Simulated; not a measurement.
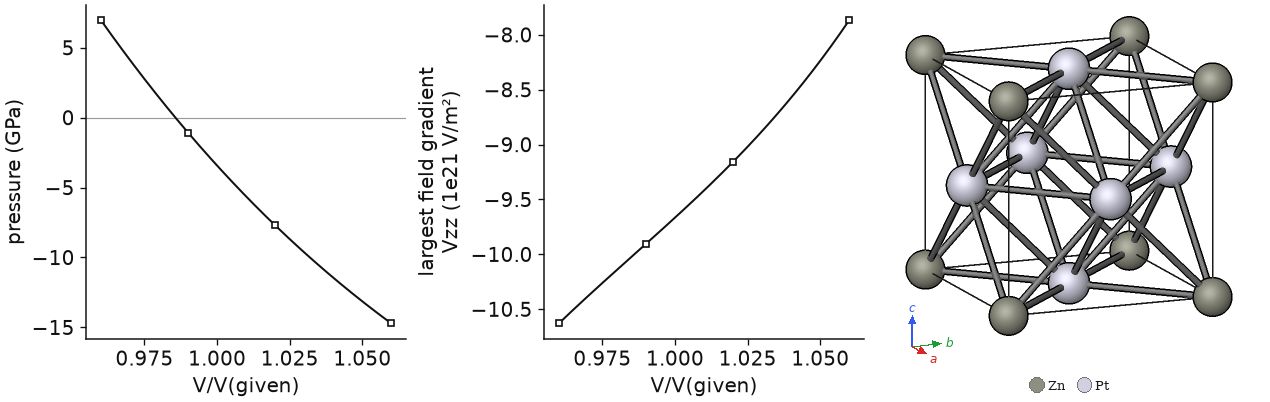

The picture above shows the pressure and largest field gradient Vzz against V/V(given) for ZnPt₃, space group Pm-3m (No. 221). The conventional cell is drawn beside the plot.

Cell as given: a = 3.893 Å, b = 3.893 Å, c = 3.893 Å, α = 90.00°, β = 90.00°, γ = 90.00°; 4 atoms.

Method: periodic Kohn-Sham DFT of a crystal at fixed atoms, scaled to the stated factor times the given cell; pressure positive in compression. Level: PBEsol.

method frozen-core PAW; relativity scalar; k mesh 9×9×9; occupations Fermi–Dirac; smearing width 0.03 eV; wave cutoff 420 eV; PAW set soft_2.

V(given) is 14.75 Å³/atom.

How does the pressure vary with V/V(given)?

It falls from 7.0 GPa at V/V(given) 0.96 to −14.7 GPa at 1.06, and changes sign near 0.99.

What does the largest field gradient Vzz do across the range?

It rises from −10.630 1e21 V/m² at V/V(given) 0.96 to −7.866 1e21 V/m² at 1.06.

Caveats: PAW files made with PBE; field gradient without spin-orbit coupling on heavy atoms; no gap: field gradients move with the k mesh; no spin-orbit coupling on heavy atoms.

Time and hardware: 4 timed runs behind this (inputs of 4 atoms) took 7.3 to 9 s of wall time each, on one thread of Arm Neoverse V1. Launch command: `dft run input.yaml --threads 1 --pin off --max-ram 4096MiB --backend cpu --events-out ev --progress --plain --runs-dir out`. The hosts were shared with other jobs. The program was a development build.
